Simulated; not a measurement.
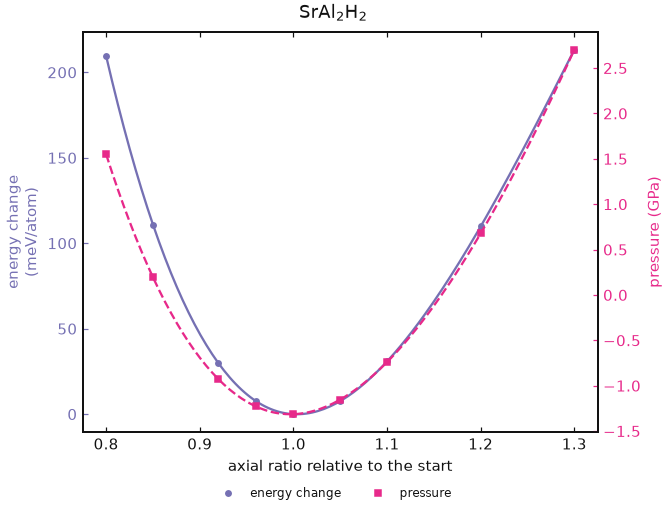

The figure shows the energy change and pressure against relative axial ratio for SrAl₂H₂, space group P-3m1 (No. 164).

Cell as given: a = 4.525 Å, b = 4.525 Å, c = 4.721 Å, α = 90.00°, β = 90.00°, γ = 120.00°; 5 atoms.

Method: deformation of a crystal at fixed volume, lengths along the axis scaled against those across it, fractional coordinates fixed, by plane-wave density functional theory with PAW datasets, free energies less that of the undisturbed cell, pressure positive in compression; scalar-relativistic. Level: PBEsol, no spin polarisation.

wave cutoff 420 eV; k mesh 12×12×12; occupations Gaussian; smearing width 0.15 eV; k shift (0, 0, 0) (mesh steps); start as given; path axial; axis direction (0, 0, 1) (Cartesian unit vector).

Give the values behind the plot as a table.

| axial ratio relative to the start | energy change (meV/atom) | pressure (GPa) |
| --- | --- | --- |
| 0.80 | 210 | 1.550 |
| 0.85 | 111 | 0.195 |
| 0.92 | 30 | −0.929 |
| 0.96 | 8 | −1.229 |
| 1.00 | 0 | −1.314 |
| 1.05 | 8 | −1.153 |
| 1.10 | 31 | −0.740 |
| 1.20 | 110 | 0.678 |
| 1.30 | 213 | 2.702 |

Caveats: reference crystal is not relaxed; the atomic fractions, and in a volume scan the shape, are frozen while scaling, which makes layered, chain and framework solids too stiff.

Run times: 9 of the runs behind this (PBEsol single point; inputs of 5 atoms) took 11 to 16 s of wall time each (median 12 s), on one thread of Arm Neoverse V2. Launch command: `dft run input.yaml --threads 1 --pin off --max-ram 2560MiB --backend cpu --events-out ev --progress --plain --runs-dir out`. The hosts were shared, so the times are rough. The program was a development build.
